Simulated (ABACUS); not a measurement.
**Electronic-structure run of SnS2 (part 1 of 2)**

SnS2 (P6₃mc, 6 atoms in the cell), computed with Kohn-Sham DFT of a periodic cell, PBEsol, SG15 ONCV 1.2 PBE, no spin polarisation (ABACUS 3.10.1).

The structure derives from a Materials Project entry. It belongs to a series of runs on one base structure; here: bands on the converged density.

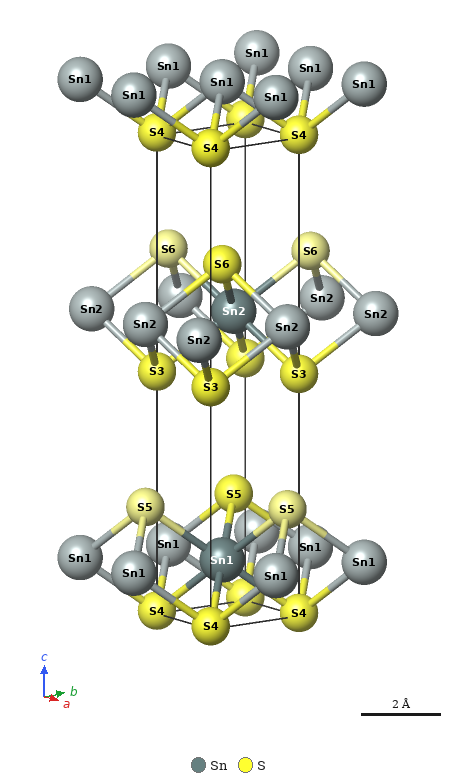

Fig. 1: The structure as given in the input (ball-and-stick view of the cell of the calculation, seen slightly off an axis; neighbours outside the cell are drawn fainter; atoms are numbered from 1 in the order of the input). An atom can appear more than once, as a periodic image. Near neighbours in the periodic cell (some may lie outside the picture): Sn has 6 S at 2.58 Å; S has 3 Sn at 2.58 Å.

### Key numbers

- outcome: converged
- space group (tolerance 0.01 Å): P6₃mc (186)
- electrons treated: 52
- gap on the band path: 1.33 eV
- hardware: 4 threads of Intel Xeon (Granite Rapids), 32 GiB of memory available, shared host
- wall time: 62 s (CPU time 4.1 min)
- peak memory: 1 GiB

### The input
```
INPUT_PARAMETERS
suffix              SnS2
calculation         nscf
basis_type          pw
pseudo_dir          ./
symmetry            -1
dft_functional      pbesol
ecutwfc             73.0
pseudo_rcut         7
nspin               1
nbands              38
ks_solver           dav
smearing_method     fd
smearing_sigma      0.00367493
scf_thr             1e-08
scf_nmax            100
mixing_type         broyden
mixing_beta         0.7
init_chg            file
pw_diag_thr         1e-07
out_band            1
kpar                4
```

### File STRU
```
ATOMIC_SPECIES
Sn 118.7100 Sn_ONCV_PBE-1.2.upf
S 32.0600 S_ONCV_PBE-1.2.upf

LATTICE_CONSTANT
1.8897261246

LATTICE_VECTORS
3.6758468805 0.0000000000 0.0000000000
-1.8379234402 3.1833767789 0.0000000000
0.0000000000 0.0000000000 12.3389486200

ATOMIC_POSITIONS
Cartesian

Sn
0.0
2
1.8379234405 1.0611255929 1.5424928307 1 1 1
-0.0000000002 2.1222511860 7.7119671407 1 1 1

S
0.0
4
0.0000000000 0.0000000000 6.2507609591 1 1 1
0.0000000000 0.0000000000 0.0812866491 1 1 1
-0.0000000002 2.1222511860 3.0033509306 1 1 1
1.8379234405 1.0611255929 9.1728252406 1 1 1
```

### File KPT
```
K_POINTS
12
Line
0.00000000 0.00000000 0.00000000 6 // G
0.50000000 0.00000000 0.00000000 6 // M
0.33333333 0.33333333 0.00000000 6 // K
0.00000000 0.00000000 0.00000000 6 // G
0.00000000 0.00000000 0.50000000 6 // A
0.50000000 0.00000000 0.50000000 6 // L
0.33333333 0.33333333 0.50000000 6 // H
0.00000000 0.00000000 0.50000000 1 // A
0.50000000 0.00000000 0.50000000 6 // L
0.50000000 0.00000000 0.00000000 1 // M
0.33333333 0.33333333 0.00000000 6 // K
0.33333333 0.33333333 0.50000000 1 // H
```

Launched with:
```bash
OMP_NUM_THREADS=1 mpirun -np 4 abacus > log
```

### Output
```
ABACUS v3.10.1

               Atomic-orbital Based Ab-initio Computation at UStc

 ------------------------------------------------------------------------------------

 READING GENERAL INFORMATION
                           global_out_dir = OUT.SnS2/
                           global_in_card = INPUT
                               pseudo_dir = ./
                              orbital_dir =
                                    DSIZE = 4
                                    GSIZE = 1

 READING UNITCELL INFORMATION
                                    ntype = 2
                  lattice constant (Bohr) = 1.88973
              lattice constant (Angstrom) = 1

 READING ATOM TYPE 1
                               atom label = Sn
                      L=0, number of zeta = 1
                      L=1, number of zeta = 1
                      L=2, number of zeta = 1
             number of atom for this type = 2

 READING ATOM TYPE 2
                               atom label = S
                      L=0, number of zeta = 1
                      L=1, number of zeta = 1
                      L=2, number of zeta = 1
             number of atom for this type = 4

                        TOTAL ATOM NUMBER = 6
CARTESIAN COORDINATES ( UNIT =       1.889726124600 Bohr ).
    atom                   x                   y                   z     mag                  vx                  vy                  vz
tauc_Sn1            1.8379234405        1.0611255929        1.5424928307  0.0000        0.0000000000        0.0000000000        0.0000000000
tauc_Sn2           -0.0000000002        2.1222511860        7.7119671407  0.0000        0.0000000000        0.0000000000        0.0000000000
tauc_S1            0.0000000000        0.0000000000        6.2507609591  0.0000        0.0000000000        0.0000000000        0.0000000000
tauc_S2            0.0000000000        0.0000000000        0.0812866491  0.0000        0.0000000000        0.0000000000        0.0000000000
tauc_S3           -0.0000000002        2.1222511860        3.0033509306  0.0000        0.0000000000        0.0000000000        0.0000000000
tauc_S4            1.8379234405        1.0611255929        9.1728252406  0.0000        0.0000000000        0.0000000000        0.0000000000

                          Volume (Bohr^3) = 974.362
                             Volume (A^3) = 144.385

 Lattice vectors: (Cartesian coordinate: in unit of a_0)
             +3.67585                  +0                  +0
             -1.83792            +3.18338                  +0
                   +0                  +0            +12.3389
 Reciprocal vectors: (Cartesian coordinate: in unit of 2 pi/a_0)
            +0.272046           +0.157066                  -0
                   -0           +0.314132                  -0
                   +0                  -0          +0.0810442
 The esolver type has been set to : ksdft_pw

                PAO radial cut off (Bohr) = 7

 Read in pseudopotential file is Sn_ONCV_PBE-1.2.upf
                     pseudopotential type = NC
          exchange-correlation functional = PBE
                 nonlocal core correction = 0
                        valence electrons = 14
                                     lmax = 2
                           number of zeta = 0
                     number of projectors = 6
                           L of projector = 0
                           L of projector = 0
                           L of projector = 1
                           L of projector = 1
                           L of projector = 2
                           L of projector = 2
 XC functional updated to : pbesol
          exchange-correlation functional = PBESOL
                PAO radial cut off (Bohr) = 7

 Read in pseudopotential file is S_ONCV_PBE-1.2.upf
                     pseudopotential type = NC
          exchange-correlation functional = PBE
                 nonlocal core correction = 0
                        valence electrons = 6
                                     lmax = 1
                           number of zeta = 0
                     number of projectors = 4
                           L of projector = 0
                           L of projector = 0
                           L of projector = 1
                           L of projector = 1
 XC functional updated to : pbesol
          exchange-correlation functional = PBESOL
     initial pseudo atomic orbital number = 0

 SETUP THE ELECTRONS NUMBER
            electron number of element Sn = 14
      total electron number of element Sn = 28
             electron number of element S = 6
       total electron number of element S = 24
            AUTOSET number of electrons:  = 52
                           occupied bands = 26
                                   NBANDS = 38
                                   NLOCAL = 54

%%%%%%%%%%%%%%%%%%%%%%%%%%%%%%%%%%%%%%%%%%%%%%%%%%%%%%%%%%%%%%%%%%%%%%%%%%%%%%%%%%%%%%%%%%%%%%%%%%%%%%%%%%
 Warning: the number of valence electrons in pseudopotential > 4 for Sn: [Kr] 4d10 5s2 5p2
 Pseudopotentials with additional electrons can yield (more) accurate outcomes, but may be less efficient.
 If you're confident that your chosen pseudopotential is appropriate, you can safely ignore this warning.
%%%%%%%%%%%%%%%%%%%%%%%%%%%%%%%%%%%%%%%%%%%%%%%%%%%%%%%%%%%%%%%%%%%%%%%%%%%%%%%%%%%%%%%%%%%%%%%%%%%%%%%%%%

 SETUP THE PLANE WAVE BASIS
 energy cutoff for charge/potential (unit:Ry) = 292
            fft grid for charge/potential = [ 40, 40, 128 ]
                        fft grid division = [ 1, 1, 1 ]
        big fft grid for charge/potential = [ 40, 40, 128 ]
                                     nbxx = 204800
                                     nrxx = 204800

 SETUP PLANE WAVES FOR CHARGE/POTENTIAL
                    number of plane waves = 81901
                         number of sticks = 955

 PARALLEL PW FOR CHARGE/POTENTIAL
     PROC   COLUMNS(POT)             PW
        1            955          81901
 --------------- sum -------------------
        1            955          81901
                            number of |g| = 3802
                                  max |g| = 26.4089
                                  min |g| = 0

----------- Double Check Mixing Parameters Begin ------------
mixing_type: broyden
mixing_beta: 0.7
mixing_gg0: 1
mixing_gg0_min: 0.1
mixing_ndim: 8
----------- Double Check Mixing Parameters End ------------

 SETUP K-POINTS
                                    nspin = 1
                                   nkstot = 57
K-POINTS DIRECT COORDINATES
 KPOINTS    DIRECT_X    DIRECT_Y    DIRECT_Z  WEIGHT
       1  0.00000000  0.00000000  0.00000000  1.0000
       2  0.08333333  0.00000000  0.00000000  1.0000
       3  0.16666667  0.00000000  0.00000000  1.0000
       4  0.25000000  0.00000000  0.00000000  1.0000
       5  0.33333333  0.00000000  0.00000000  1.0000
       6  0.41666667  0.00000000  0.00000000  1.0000
       7  0.50000000  0.00000000  0.00000000  1.0000
       8  0.47222222  0.05555555  0.00000000  1.0000
       9  0.44444444  0.11111111  0.00000000  1.0000
      10  0.41666666  0.16666666  0.00000000  1.0000
      11  0.38888889  0.22222222  0.00000000  1.0000
      12  0.36111111  0.27777778  0.00000000  1.0000
      13  0.33333333  0.33333333  0.00000000  1.0000
      14  0.27777778  0.27777778  0.00000000  1.0000
      15  0.22222222  0.22222222  0.00000000  1.0000
      16  0.16666666  0.16666666  0.00000000  1.0000
      17  0.11111111  0.11111111  0.00000000  1.0000
      18  0.05555555  0.05555555  0.00000000  1.0000
      19  0.00000000  0.00000000  0.00000000  1.0000
      20  0.00000000  0.00000000  0.08333333  1.0000
      21  0.00000000  0.00000000  0.16666667  1.0000
      22  0.00000000  0.00000000  0.25000000  1.0000
      23  0.00000000  0.00000000  0.33333333  1.0000
      24  0.00000000  0.00000000  0.41666667  1.0000
      25  0.00000000  0.00000000  0.50000000  1.0000
      26  0.08333333  0.00000000  0.50000000  1.0000
      27  0.16666667  0.00000000  0.50000000  1.0000
      28  0.25000000  0.00000000  0.50000000  1.0000
      29  0.33333333  0.00000000  0.50000000  1.0000
      30  0.41666667  0.00000000  0.50000000  1.0000
[... 27 further k points ...]

           k-point number in this process = 15
       minimum distributed K point number = 14

[... K-POINTS CARTESIAN COORDINATES: 15 rows ...]

[... K-POINTS DIRECT COORDINATES: 15 rows ...]

 SETUP PLANE WAVES FOR WAVE FUNCTIONS
     energy cutoff for wavefunc (unit:Ry) = 73
              fft grid for wave functions = [ 40, 40, 128 ]
                    number of plane waves = 12625
                         number of sticks = 283

 PARALLEL PW FOR WAVE FUNCTIONS
     PROC   COLUMNS(POT)             PW
        1            283          12625
 --------------- sum -------------------
        1            283          12625

 SETUP NONLOCAL PSEUDOPOTENTIALS IN PLANE WAVE BASIS
 Sn non-local projectors:
 projector 1 L=0
 projector 2 L=0
 projector 3 L=1
 projector 4 L=1
 projector 5 L=2
 projector 6 L=2
 S non-local projectors:
 projector 1 L=0
 projector 2 L=0
 projector 3 L=1
 projector 4 L=1
      TOTAL NUMBER OF NONLOCAL PROJECTORS = 68

 Init Non-Local PseudoPotential table :
 Init Non-Local-Pseudopotential done.

                                     npwx = 10305

 -------------------------------------------
 NONSELF-CONSISTENT
 -------------------------------------------
                                 init_chg = file
 try to read charge from file
 Read in the charge density: OUT.SnS2//SnS2-CHARGE-DENSITY.restart

 PW ALGORITHM --------------- ION=   1  ELEC=   1--------------------------------

 k(1/57) Iter steps (avg)=29 threshold=1e-07

 k(2/57) Iter steps (avg)=27 threshold=1e-07

 k(3/57) Iter steps (avg)=29 threshold=1e-07
 k(4/57) Iter steps (avg)=23 threshold=1e-07
 k(5/57) Iter steps (avg)=24 threshold=1e-07
 k(6/57) Iter steps (avg)=25 threshold=1e-07
 k(7/57) Iter steps (avg)=21 threshold=1e-07
 k(8/57) Iter steps (avg)=23 threshold=1e-07
 k(9/57) Iter steps (avg)=26 threshold=1e-07
 k(10/57) Iter steps (avg)=28 threshold=1e-07
 k(11/57) Iter steps (avg)=25 threshold=1e-07
 k(12/57) Iter steps (avg)=24 threshold=1e-07
 k(13/57) Iter steps (avg)=25 threshold=1e-07
 k(14/57) Iter steps (avg)=24 threshold=1e-07
 k(15/57) Iter steps (avg)=20 threshold=1e-07
[... levels at 15 k points of this process ...]

 Density error is 0.00000000000
                          Error Threshold = 1.00000000000e-07
```
